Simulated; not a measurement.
System: K₂SiF₆, space group Fm-3m (No. 225).

The given structure:
```yaml
crystal:
  lattice:
    - [0.00000, 4.01863, 4.01863]
    - [4.01863, 0.00000, 4.01863]
    - [4.01863, 4.01863, 0.00000]
  atoms:
    - { symbol: K, position: [0.25000, 0.25000, 0.25000] }
    - { symbol: K, position: [0.75000, 0.75000, 0.75000] }
    - { symbol: Si, position: [0.00000, 0.00000, 0.00000] }
    - { symbol: F, position: [0.78901, 0.21099, 0.21099] }
    - { symbol: F, position: [0.21099, 0.78901, 0.21099] }
    - { symbol: F, position: [0.21099, 0.78901, 0.78901] }
    - { symbol: F, position: [0.78901, 0.21099, 0.78901] }
    - { symbol: F, position: [0.21099, 0.21099, 0.78901] }
    - { symbol: F, position: [0.78901, 0.78901, 0.21099] }
```

How it was computed, with an electronic-structure code: Born effective charges by linear response at the zone centre, in units of the proton charge, Cartesian axes of the given cell; DFT, r2SCAN, plane waves, PAW. Level: r2SCAN, no spin polarisation.

- periodic directions: 3
- potentials: PAW
- wave cutoff: 500 eV
- k mesh: 4×4×4

What does the calculation give for the mean Born effective charge of each atom? The cases: K 1; K 2; Si; F 1; F 2; F 3; F 4; F 5; F 6.

The largest in size is that of Si, 3.21 e, and the charges add up to 0.00 e. F 1, F 2, F 3, F 4, F 5 and F 6 are equally anisotropic; for F 1: its diagonal components run from −1.17 to −0.81 e.

| atom | mean Born effective charge (e) | Born charge xx (e) | Born charge zz (e) |
| --- | --- | --- | --- |
| K 1 | 1.17 | 1.173 | 1.173 |
| K 2 | 1.17 | 1.173 | 1.173 |
| Si | 3.21 | 3.214 | 3.214 |
| F 1 | −0.93 | −1.167 | −0.806 |
| F 2 | −0.93 | −0.806 | −0.806 |
| F 3 | −0.93 | −1.167 | −0.806 |
| F 4 | −0.93 | −0.806 | −0.806 |
| F 5 | −0.93 | −0.806 | −1.167 |
| F 6 | −0.93 | −0.806 | −1.167 |

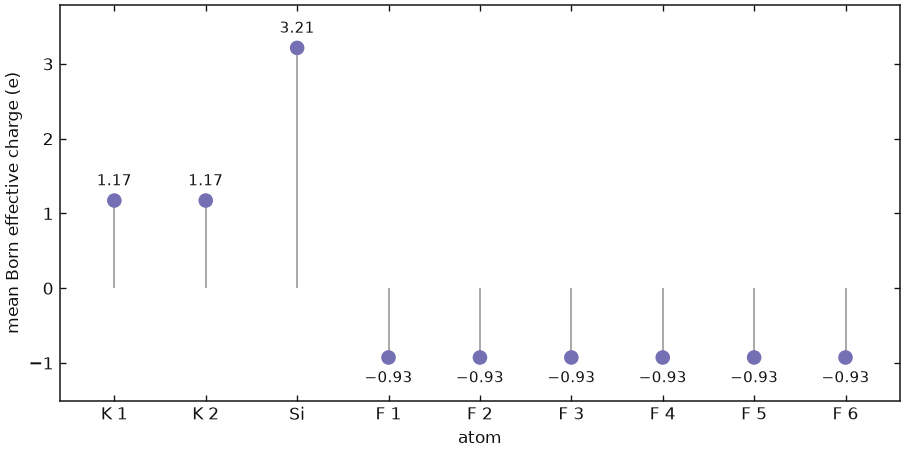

Timing: the run behind this (9 atoms in its input) took 35 s of wall time on 2 threads of AMD EPYC 7R13 (Zen 3). The command was `dft run input.yaml --threads 2 --pin off --max-ram 29491MiB --backend cpu --events-out ev --progress --plain --runs-dir out`. The host was shared, and the program was a development build.
